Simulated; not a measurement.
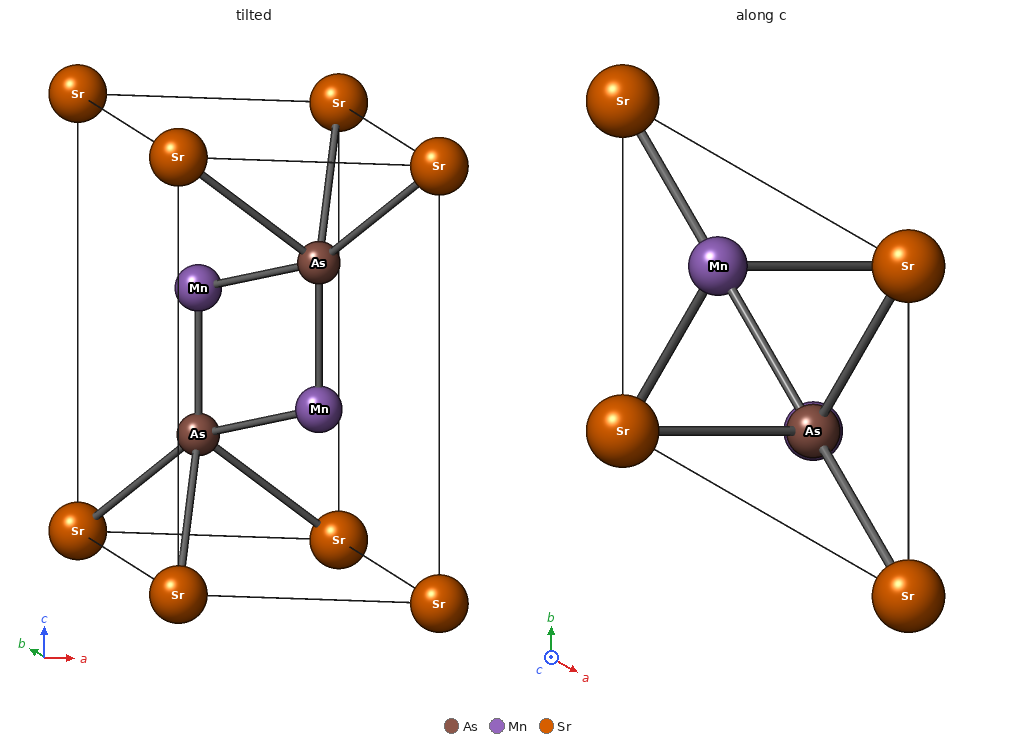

Structure drawing (ball-and-stick), viewed slightly off an axis and along the c axis. Thin lines show the conventional unit cell, with boundary atoms drawn in all their periodic places.

SrMn2As2, CaAl₂Si₂ type, space group P-3m1 (No. 164), a = 4.224 Å, b = 4.224 Å, c = 7.272 Å, α = 90.00°, β = 90.00°, γ = 120.00°. The structure was taken from a structure listed in the Materials Project. Earlier steps of the study, as a rule a relaxation of our own, may have changed the cell and positions, so they can lie some per cent off the listed ones. The program was used for an electronic-structure calculation on it.

This one geometry was computed with an electronic-structure code (DFT, plane waves, PAW) at four levels of theory: LDA, r2SCAN, PBEsol and PBE with spin-orbit coupling.

Which level gives the highest pressure at this volume, and what does that say about its equilibrium volume?

Highest: r2SCAN (2.3 GPa), which points to the largest equilibrium volume. Lowest, with the smallest volume: LDA (-6.5 GPa). Levels within 0.5 GPa of each other can't be told apart.

How does the band gap change with the level of theory?

LDA: a metal; PBEsol: a metal; PBE with spin-orbit coupling: a metal; r2SCAN: a gap of 0.26 eV on the k-mesh.

Collect the results in a table.

| level | cutoff (eV) | k-mesh of the run's cell | gap (eV) | pressure (GPa) | absolute moment (μB/atom) |
| --- | --- | --- | --- | --- | --- |
| LDA | 420 | 8×8×4 | metal | -6.5 | 1.56 |
| r2SCAN | 500 | 8×8×4 | 0.26 | 2.3 | 1.80 |
| PBEsol | 420 | 8×8×4 | metal | -3.3 | 1.63 |
| PBE with spin-orbit coupling | 420 | 8×8×4 | metal | 0.0 | 1.64 |

Gaps are taken on the k-mesh or band path of each run.

Wall times with 5 atoms in the input: LDA single point, 11 s; PBEsol single point, 12 s; r2SCAN single point, 39 s; PBE single point with spin-orbit coupling, 77 s. They ran on 4 threads of Arm Neoverse V2. Launch command: `dft run input.yaml --threads 4 --pin off --max-ram 7168MiB --backend cpu --events-out ev --progress --plain --runs-dir out`. This isn't a like-for-like benchmark. The hosts were shared with other jobs. The program was a development build.
